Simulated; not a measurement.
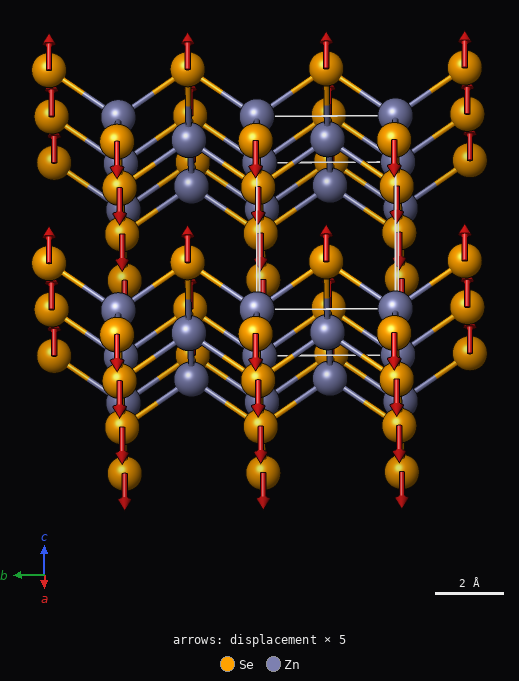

This is a relaxation of crystalline ZnSe (set up in P4/nmm). The starting structure is drawn; red arrows show the displacements (the part carried along by the change of the cell is left out), magnified 5 times.

Style: ball-and-stick. Shown: the cell of the calculation, repeated 2 × 2 × 1 with one cell outlined, from a free direction.

The run lets cell and atoms move.

Computed with an electronic-structure code, Kohn-Sham DFT of a periodic cell, LDA, built-in PAW.

Input
```yaml
crystal:
  lattice:
    - [4.107702, 0.0, 0.0]
    - [0.0, 4.107702, 0.0]
    - [0.0, 0.0, 6.07035]
  atoms:
    - { symbol: Se, position: [0.5, 0.0, 0.75372] }
    - { symbol: Se, position: [0.0, 0.5, 0.24628] }
    - { symbol: Zn, position: [0.5, 0.5, 0.0] }
    - { symbol: Zn, position: [0.0, 0.0, 0.0] }
hamiltonian:
  xc: lda
  pseudopotentials: { kind: paw }
kpoints:
  mp_grid: { grid: [5, 5, 4] }
scf:
  occupations: { method: fermi_dirac, width: 0.05 }
output:
  forces: true
  stress: true
  eigenvalues: true
relax:
  f_tol: 0.01
  max_steps: 40
  cell: { stress_tol: 0.05, p_target: 2.0 }
```

Run as
```bash
dft run input.yaml --threads 2 --pin off --max-ram 5632MiB --backend cpu --events-out ev --progress --plain --runs-dir out
```

What did the optimiser do to the structure, and how much energy did it gain?

After 6 accepted moves (7 points after the start) the energy has fallen by 43.8 meV per atom. With the target pressure of 2 GPa, the enthalpy E + pV changes by −120 meV per atom. The largest force component goes from 0.63 to 0.0086 eV/Å. The pressure goes from −4.68 to 1.99 GPa. At 1 point the geometry stayed and the basis and grid were re-selected for the new cell (energy shift of 0.9 meV per atom at most each time). The largest moves relative to the cell, 0.24 Å, are those of Se atoms. Zn stays in place. The drawn cell changes as follows: a = b 4.108 → 3.974 Å (−3.3 %), c 6.070 → 4.948 Å (−18.5 %); the volume changes by −23.7 %. Some distances before and after: Se–Zn 2.540 → 2.464 Å. The space group stays P4/nmm (No. 129).

Limits of the set-up: without a dispersion correction the spacing of layers or molecules that only dispersion holds together is unreliable.

The LDA cell relaxation behind this (4 atoms in its input) took 17 s of wall time on 2 threads of Arm Neoverse V2, with a peak memory of 0.39 GiB. The host was shared, so the time is rough. The program was a development build.
